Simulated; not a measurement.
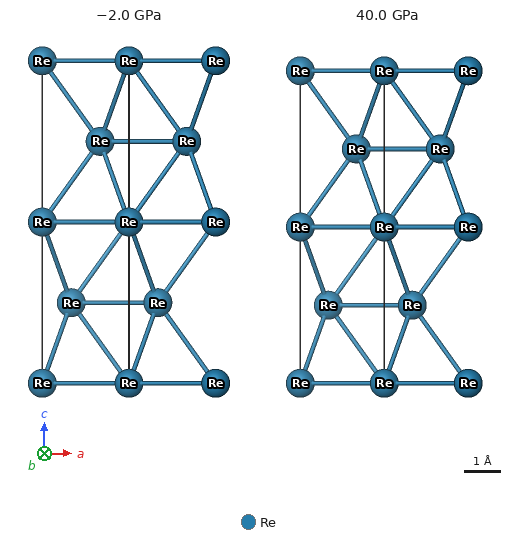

Solid Re (set up in P6_3/mmc), relaxed (cell and atoms) at several target pressures. The picture shows the first and the last member. A ball-and-stick model of the cell of the calculation, repeated 2 × 1 × 1 with one cell outlined, seen along the b axis.

Computed with an electronic-structure code: DFT PBE, scalar-relativistic, plane waves, PAW. Settings: plane-wave cutoff 420 eV; k-point mesh 18 × 18 × 6; occupations gaussian; smearing width 0.1 eV; no spin polarisation; cell and atoms relaxed; force threshold 0.008 eV/Å.

| pressure (GPa) | volume (Å³/atom) | a (Å) | c (Å) |
| --- | --- | --- | --- |
| −2.0 | 15.024 | 2.782 | 8.967 |
| 0.0 | 14.941 | 2.777 | 8.951 |
| 2.0 | ? | ? | ? |
| 5.0 | 14.742 | 2.764 | 8.911 |
| 10.0 | 14.560 | 2.753 | 8.874 |
| 20.0 | 14.225 | 2.732 | 8.806 |
| 40.0 | 13.658 | 2.695 | 8.688 |

**Fill in the missing row.**

Murnaghan's form V = V₀(1 + B′P/B₀)^(−1/B′), with V₀ = 14.941 Å³ from the row at zero pressure, fits the other rows with B₀ = 366 GPa and B′ = 4.26 (largest miss 0.002 Å³). At 2.0 GPa it gives 14.941 × (1 + 4.26 × 2.0/366)^(−1/4.26) = 14.861 Å³ per atom. The calculation gives 14.861 Å³/atom (a = 2.772 Å, c = 8.935 Å). The estimate is right to the digits shown. From the first member to the last: Re–Re 2.782 → 2.695 Å, Re–Re 2.758 → 2.672 Å.

The whole series:

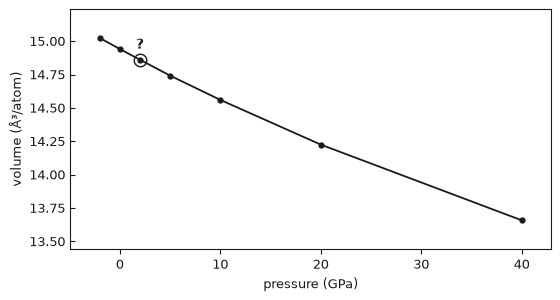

Cost: 7 of the runs behind this (inputs of 4 atoms) needed 14 to 87 s of wall time each (median 31 s), on one thread of AMD EPYC 7R43 (Zen 3) or Intel Xeon 6975P-C (Granite Rapids). For example: PBE cell relaxation, 87 s. Launch command: `dft run input.yaml --threads 1 --pin off --max-ram 2560MiB --backend cpu --events-out ev --progress --plain --runs-dir out`. The hosts were shared, so the times are rough. The program was a development build.
